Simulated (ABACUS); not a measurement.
InAs: band-structure run (part 2 of 2)

Continued. System: InAs (P6₃mc, 4 atoms in the cell). Method: Kohn-Sham DFT of a periodic cell, r2SCAN, SG15 ONCV 1.2 PBE, no spin polarisation (ABACUS 3.10.1); cutoff 1319.75 eV, fermi-dirac of 0.05 eV. The structure derives from a Materials Project entry. It belongs to a series of runs on one base structure; here: bands on the converged density.

Geometry of the input (Å; fractional positions):
```
4.3114  0.0000  0.0000
-2.1557  3.7338  0.0000
0.0000  0.0000  7.0888
In 0.3333  0.6667  0.0006
In 0.6667  0.3333  0.5006
As 0.3333  0.6667  0.3749
As 0.6667  0.3333  0.8749
```

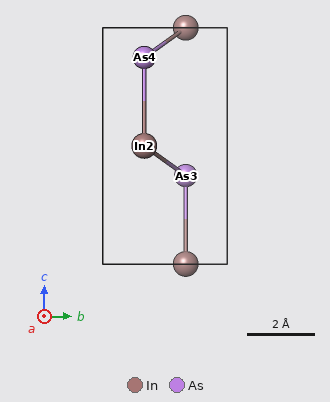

Figure 1. The input geometry (ball-and-stick view of the cell of the calculation, along the a axis; atoms are numbered from 1 in the order of the input). An atom can appear more than once, as a periodic image.

### The program's output, continued
```
 k(7/93) Iter steps (avg)=29 threshold=1e-07
 k(8/93) Iter steps (avg)=23 threshold=1e-07
 k(9/93) Iter steps (avg)=21 threshold=1e-07
 k(10/93) Iter steps (avg)=22 threshold=1e-07
 k(11/93) Iter steps (avg)=26 threshold=1e-07
 k(12/93) Iter steps (avg)=24 threshold=1e-07
 k(13/93) Iter steps (avg)=20 threshold=1e-07
 k(14/93) Iter steps (avg)=25 threshold=1e-07
 k(15/93) Iter steps (avg)=28 threshold=1e-07
 k(16/93) Iter steps (avg)=24 threshold=1e-07
 k(17/93) Iter steps (avg)=24 threshold=1e-07
 k(18/93) Iter steps (avg)=23 threshold=1e-07
 k(19/93) Iter steps (avg)=24 threshold=1e-07
 k(20/93) Iter steps (avg)=27 threshold=1e-07
 k(21/93) Iter steps (avg)=31 threshold=1e-07
 k(22/93) Iter steps (avg)=17 threshold=1e-07
 k(23/93) Iter steps (avg)=16 threshold=1e-07
 k(24/93) Iter steps (avg)=18 threshold=1e-07
[... levels at 24 k points of this process ...]

 Density error is 0.00000000000
                          Error Threshold = 1.00000000000e-07
----------------------------------------------------------
     Energy           Rydberg                 eV
----------------------------------------------------------
 E_KohnSham     -232.9372522442      -3169.2739069849
 E_KS(sigma->0) -232.9369847032      -3169.2702669022
 E_Harris       -232.9372522442      -3169.2739069849
 E_band         -9.1252085122        -124.1548312037
 E_one_elec     -92.4226359548       -1257.4744731644
 E_Hartree      64.1255324921        872.4726291767
 E_xc           -32.7144291864       -445.1026437531
 E_Ewald        -171.9251845130      -2339.1621390786
 E_entropy(-TS) -0.0005350821        -0.0072801654
 E_descf        0.0000000000         0.0000000000
 E_exx          0.0000000000         0.0000000000
 E_Fermi        0.4946249446         6.7297176200
----------------------------------------------------------

 charge density convergence is achieved
 final etot is -3169.2739070 eV
 EFERMI = 6.7297176200 eV

 STATE ENERGY(eV) AND OCCUPATIONS    NSPIN == 1
 1/24 kpoint (Cartesian) = 0.0000 0.0000 0.0000 (12419 pws)
       1       -7.80586      0.0215054
       2       -7.63781      0.0215054
       3       -7.63102      0.0215054
       4       -7.63102      0.0215054
       5       -7.60825      0.0215054
       6       -7.60825      0.0215054
       7       -7.50718      0.0215054
       8       -7.50718      0.0215054
       9       -7.48372      0.0215054
      10       -7.48372      0.0215054
      11       -5.69221      0.0215054
      12       -4.18587      0.0215054
      13       0.662494      0.0215054
      14        5.58364      0.0215054
      15        5.58364      0.0215054
      16        6.26823      0.0215033
      17        6.56481      0.0207390
      18        6.67091      0.0164354
      19        6.67091      0.0164354
      20        7.35721    7.62518e-08
      21        10.5459    1.53188e-35
      22        10.5459    1.53188e-35
      23        10.8445    3.91006e-38
      24        12.1981    6.83711e-50
      25        12.1981    6.83711e-50
      26        13.9918    1.79708e-65
      27        14.6610    2.76650e-71
      28        14.9458    9.29912e-74

 2/24 kpoint (Cartesian) = 0.011597 0.0066956 0.0000 (12413 pws)
       1       -7.80755      0.0215054
       2       -7.63767      0.0215054
       3       -7.63528      0.0215054
       4       -7.62994      0.0215054
       5       -7.60690      0.0215054
       6       -7.60690      0.0215054
       7       -7.50762      0.0215054
       8       -7.50713      0.0215054
       9       -7.48441      0.0215054
      10       -7.48345      0.0215054
      11       -5.66696      0.0215054
      12       -4.16939      0.0215054
      13       0.672326      0.0215054
      14        5.33274      0.0215054
      15        5.53693      0.0215054
      16        5.81405      0.0215054
      17        6.52479      0.0211543
      18        6.64054      0.0184117
      19        7.09075    1.57151e-05
      20        7.60197    5.70517e-10
      21        10.4741    6.44758e-35
      22        10.5983    5.38108e-36
      23        10.8998    1.29349e-38
      24        12.1573    1.54727e-49
      25        12.2844    1.21626e-50
      26        14.1555    6.81200e-67
      27        14.5140    5.23675e-70
      28        14.6857    1.69062e-71

 3/24 kpoint (Cartesian) = 0.023194 0.013391 0.0000 (12414 pws)
       1       -7.81239      0.0215054
       2       -7.65117      0.0215054
       3       -7.63339      0.0215054
       4       -7.62687      0.0215054
       5       -7.60302      0.0215054
       6       -7.60298      0.0215054
       7       -7.50891      0.0215054
       8       -7.50690      0.0215054
       9       -7.48639      0.0215054
      10       -7.48266      0.0215054
      11       -5.59242      0.0215054
      12       -4.12113      0.0215054
      13       0.699160      0.0215054
      14        4.81085      0.0215054
      15        5.18598      0.0215054
      16        5.40899      0.0215054
      17        6.43488      0.0214464
      18        6.55266      0.0208997
      19        7.58081    8.71033e-10
      20        8.08600    3.56467e-14
      21        10.3407    9.28842e-34
      22        10.7443    2.89949e-37
      23        11.0380    8.14787e-40
      24        12.0881    6.17345e-49
      25        12.5318    8.63601e-53
      26        13.9743    2.55324e-65
      27        14.4369    2.44843e-69
      28        14.6961    1.37202e-71

 4/24 kpoint (Cartesian) = 0.034791 0.020087 0.0000 (12428 pws)
       1       -7.81980      0.0215054
       2       -7.67292      0.0215054
       3       -7.62892      0.0215054
       4       -7.62228      0.0215054
       5       -7.59696      0.0215054
       6       -7.59695      0.0215054
       7       -7.51090      0.0215054
       8       -7.50622      0.0215054
       9       -7.48942      0.0215054
      10       -7.48142      0.0215054
      11       -5.47208      0.0215054
      12       -4.04474      0.0215054
      13       0.734456      0.0215054
      14        4.24202      0.0215054
      15        4.55016      0.0215054
      16        5.22802      0.0215054
      17        6.28444      0.0215025
      18        6.41855      0.0214628
      19        7.98634    2.61593e-13
      20        8.50613    7.99519e-18
      21        10.3207    1.38551e-33
      22        10.9514    4.60857e-39
      23        11.1492    8.81963e-41
      24        12.1563    1.57771e-49
      25        12.9118    4.31793e-56
      26        13.5012    3.28067e-61
      27        14.2223    1.78972e-67
      28        14.6965    1.36245e-71

 5/24 kpoint (Cartesian) = 0.046389 0.026782 0.0000 (12406 pws)
       1       -7.82888      0.0215054
       2       -7.69895      0.0215054
       3       -7.62353      0.0215054
       4       -7.61691      0.0215054
       5       -7.58950      0.0215054
       6       -7.58929      0.0215054
       7       -7.51339      0.0215054
       8       -7.50478      0.0215054
       9       -7.49311      0.0215054
      10       -7.47982      0.0215054
      11       -5.31124      0.0215054
      12       -3.94689      0.0215054
      13       0.762633      0.0215054
      14        3.70447      0.0215054
      15        3.94423      0.0215054
      16        5.02388      0.0215054
      17        6.07522      0.0215053
      18        6.25657      0.0215037
      19        8.29217    5.77123e-16
      20        8.69482    1.83610e-19
      21        10.5301    2.10433e-35
      22        11.1382    1.09931e-40
      23        11.1699    5.82667e-41
      24        12.4965    1.74779e-52
      25        13.1669    2.62846e-58
      26        13.3907    2.99270e-60
      27        14.0319    8.05932e-66
      28        14.7433    5.34087e-72

 6/24 kpoint (Cartesian) = 0.057986 0.033478 0.0000 (12408 pws)
       1       -7.83857      0.0215054
       2       -7.72635      0.0215054
       3       -7.61786      0.0215054
       4       -7.61154      0.0215054
       5       -7.58148      0.0215054
       6       -7.58083      0.0215054
       7       -7.51618      0.0215054
       8       -7.50239      0.0215054
       9       -7.49699      0.0215054
      10       -7.47793      0.0215054
      11       -5.11696      0.0215054
      12       -3.83804      0.0215054
      13       0.762156      0.0215054
      14        3.18779      0.0215054
      15        3.45055      0.0215054
      16        4.82068      0.0215054
      17        5.81693      0.0215054
      18        6.08692      0.0215053
      19        8.49003    1.10324e-17
      20        8.70779    1.41655e-19
      21        10.7831    1.33437e-37
      22        11.1388    1.08583e-40
      23        11.3499    1.59243e-42
      24        12.9533    1.88309e-56
      25        13.1572    3.19145e-58
      26        13.8778    1.75789e-64
      27        13.9352    5.57480e-65
      28        14.9615    6.78841e-74

[... levels at 18 further k points ...]

 --------------------------------------------
 !FINAL_ETOT_IS -3169.273906984868 eV
 --------------------------------------------

 Output bands in file: OUT.InAs/BANDS_1.dat
```

### Standard output
```
ABACUS v3.10.1

               Atomic-orbital Based Ab-initio Computation at UStc

 dft_functional readin is: MGGA_X_R2SCAN+MGGA_C_R2SCAN
 dft_functional in pseudopot file is: PBE
 Please make sure this is what you need
 dft_functional readin is: MGGA_X_R2SCAN+MGGA_C_R2SCAN
 dft_functional in pseudopot file is: PBE
 Please make sure this is what you need

%%%%%%%%%%%%%%%%%%%%%%%%%%%%%%%%%%%%%%%%%%%%%%%%%%%%%%%%%%%%%%%%%%%%%%%%%%%%%%%%%%%%%%%%%%%%%%%%%%%%%%%%%
 Warning: the number of valence electrons in pseudopotential > 3 for In: [Kr] 4d10 5s2 5p1
 Pseudopotentials with additional electrons can yield (more) accurate outcomes, but may be less efficient.
 If you're confident that your chosen pseudopotential is appropriate, you can safely ignore this warning.
%%%%%%%%%%%%%%%%%%%%%%%%%%%%%%%%%%%%%%%%%%%%%%%%%%%%%%%%%%%%%%%%%%%%%%%%%%%%%%%%%%%%%%%%%%%%%%%%%%%%%%%%%

 UNIFORM GRID DIM        : 54 * 54 * 90
 UNIFORM GRID DIM(BIG)   : 54 * 54 * 90
func,idMGGA_X_R2SCAN 497
func,idMGGA_C_R2SCAN 498
 ---------------------------------------------------------
 ---------------------------------------------------------
 SPIN    KPOINTS         PROCESSORS  THREADS
 1       93              4           4
 ---------------------------------------------------------
 Use plane wave basis
 ---------------------------------------------------------
 ELEMENT NATOM       XC
 In      2
 As      2
 ---------------------------------------------------------
 Initial plane wave basis and FFT box
 ---------------------------------------------------------
 -------------------------------------------
 NONSELF-CONSISTENT :
 -------------------------------------------
 START CHARGE      : file
 ITER       ETOT/eV          EDIFF/eV         DRHO         DKIN
 DA1     -3.16927391e+03   0.00000000e+00   0.0000e+00   0.0000e+00
```

### Key numbers

- outcome: converged
- space group (tolerance 0.01 Å): P6₃mc (186)
- electrons treated: 36
- hardware: 4 threads of Intel Xeon (Sapphire Rapids), 64 GiB of memory available, shared host
